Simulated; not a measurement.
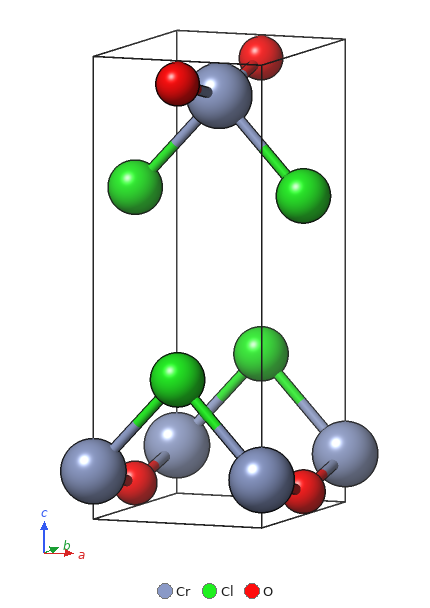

The figure gives a ball-and-stick picture of the atoms, viewed slightly off an axis. The lines enclose the conventional unit cell; boundary atoms appear with their images.

> Work out the formula from the picture.

CrClO. The cell holds 2 Cr, 2 Cl, 2 O, counting shared atoms by their share.

> Space group?

Pmmn (No. 59), with Cr on 2a, Cl on 2b and O on 2b.

> What lies around Cl?

Two Cr in a bent arrangement.

> In how many dimensions do the bonds extend?

The bonds build CrClO layers parallel to (001).

It goes back to a structure listed in the Materials Project. Earlier steps of the study, as a rule a relaxation of our own, may have changed the cell and positions, so they can lie some per cent off the listed ones. It was run through an electronic-structure code as a DFT input.

Time and hardware: the run behind this (6 atoms in its input, 3 SCF iterations) took 27 s of wall time on 2 threads of Intel Xeon Platinum 8488C (Sapphire Rapids), with a peak memory of 0.99 GiB. The host was shared with other jobs. The program was a development build.
